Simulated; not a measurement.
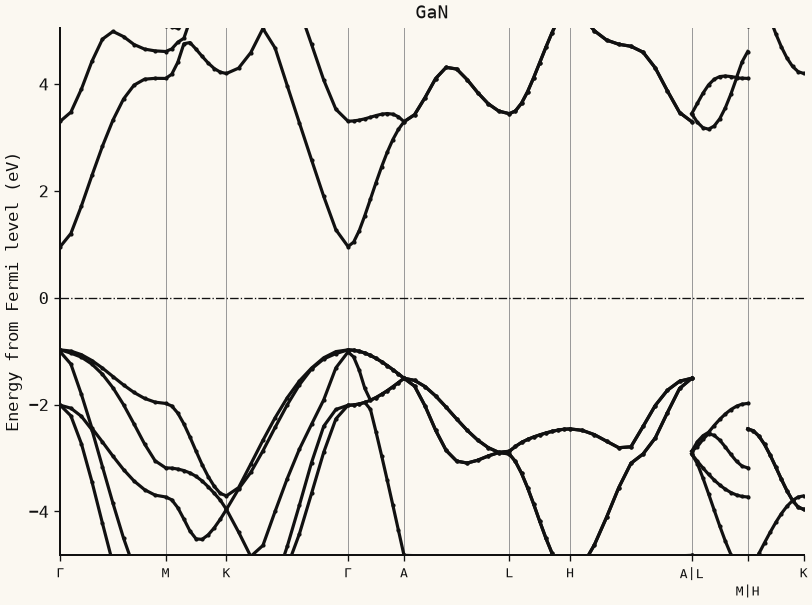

Band structure. Energies are counted from the Fermi level.

System: wurtzite GaN, space group P6_3mc (No. 186), 4 atoms in the cell, relaxed with r2SCAN.

```
Ga N
1.0
     3.18315    0.00000    0.00000
    -1.59158    2.75669    0.00000
     0.00000    0.00000    5.18363
Ga N
2 2
Direct
  0.33333 0.66667 0.99911
  0.66667 0.33333 0.49911
  0.33333 0.66667 0.37589
  0.66667 0.33333 0.87589
```

Computed with an electronic-structure code: PBE, built-in PAW set, no spin polarisation, no spin-orbit coupling, 12×12×6 k mesh, 420 eV cutoff, Fermi-Dirac smearing of 0.02 eV.

### What does the band structure say about the gap?

A semiconductor. The gap along this path is 1.93 eV and direct: both edges lie at Γ.

### What are the direct gaps at M, Γ and K?

The direct gaps are 6.08 eV at M, 1.93 eV at Γ and 7.91 eV at K.

LDA, GGA and most meta-GGA functionals understate gaps. The cell is at 6 GPa in this functional.

The PBE band structure behind this (4 atoms in its input) took 2.6 s on 2 threads (processor not recorded). The command was `dft run input.yaml --threads 2 --pin off --max-ram 2211MiB --backend cpu --events-out ev --progress --plain --runs-dir out`. The program was a development build.
